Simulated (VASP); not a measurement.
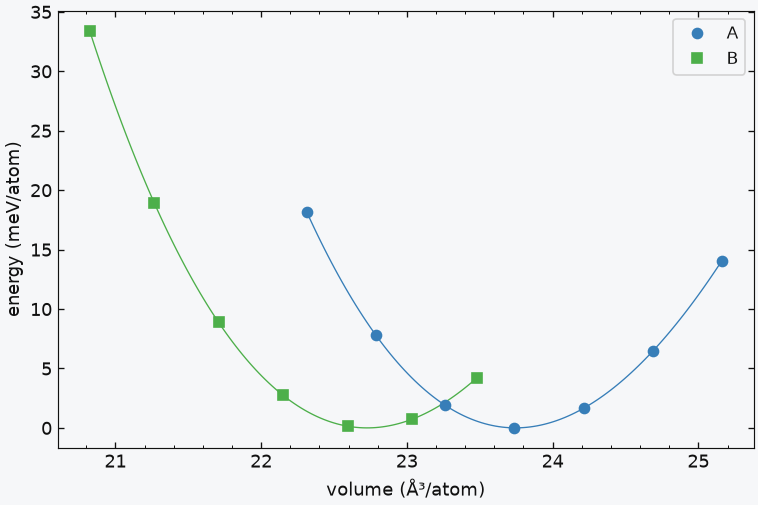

The figure compares two calculations of the energy against volume, each curve from its own zero. The first is for CdSe, space group Fm-3m (No. 225).

The cell holds 2 atoms.

Calculation (VASP 6.6.1): plane-wave DFT, no spin polarisation; energies at scaled volumes of the given cell, shape and fractions fixed, counted from the fit's minimum, third-order Birch-Murnaghan fit. Level: PBE.

| setting | value |
| --- | --- |
| k mesh | 8×8×8 |
| occupations | Fermi–Dirac |
| smearing width | 0.05 eV |
| potentials | VASP PAW PBE potentials, recommended |
| wave cutoff | 520 eV |

In the second, Cd is replaced by Ge on all its sites, which gives GeSe in the same structure. The second calculation uses k mesh 8×8×8.

Question: Which of A and B is the second calculation, and what did the change do?

Answer: B. The equilibrium volume falls from 23.75 to 22.73 Å³/atom (−4.3 %) and the bulk modulus falls from 59.7 to 57.3 GPa (−4.0 %).

V0 and the bulk modulus come from third-order Birch–Murnaghan fits.

Wall times with 2 atoms in the input: PBE single point (2 runs), 14 to 17 s each; PBE equation of state (14 runs), 18 s to 2.6 min each. They ran on one MPI rank of Intel Xeon Platinum 8488C (Sapphire Rapids) or Intel Xeon Platinum 8559C (Emerald Rapids). This isn't a like-for-like benchmark. The hosts were shared with other jobs.
